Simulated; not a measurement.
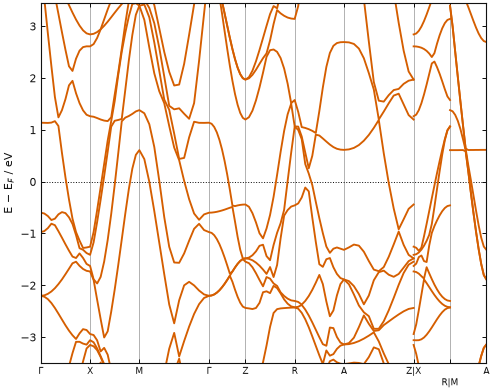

Band structure. Energies are counted from the Fermi level.

Q: Which of these calculations gave it?
A. NiAs-type TaN, space group P6_3/mmc (No. 194), 4 atoms in the cell (a = 2.922 Å, c = 5.917 Å (hexagonal axes)); RPBE
B. NbRh, space group P4/mmm (No. 123), 2 atoms in the cell (a = 2.842 Å, c = 3.847 Å (tetragonal axes)); PBEsol
C. HfO2, space group P4_2/nmc, 6 atoms in the cell (a = 3.558 Å, c = 5.172 Å (tetragonal axes)); r2SCAN

A: B. A metal: bands cross the Fermi level along this path. At X the nearest levels lie 1.25 eV below and 1.26 eV above the Fermi level. A primitive tetragonal lattice: the path Γ–X–M–Γ–Z–R–A–Z|X–R|M–A runs through the special points of its Brillouin zone.

Computed with an electronic-structure code: PBEsol, built-in PAW, no spin polarisation, no spin-orbit coupling, 8×8×6 k mesh, 420 eV cutoff, Fermi-Dirac smearing of 0.05 eV.

The PAW data sets were made with another functional. The k mesh is thin for a metal, so its Fermi level is uncertain. The cell is under a strain of +1 % (uniaxial). The cell is at −3 GPa in this functional. Bands are joined in order of energy, so crossings between the computed points show as kinks or gaps.

Wall-clock times: PBEsol band structure (2 atoms), 3 s on 2 threads of Arm Neoverse V1; RPBE band structure (4 atoms), 3.9 s on one thread of Intel Xeon at 2.3 GHz; r2SCAN band structure (6 atoms), 29 s on 2 threads of AMD EPYC 7R43 (Zen 3). Each time covers all that its run computed. The hosts were shared, and the program was a development build.
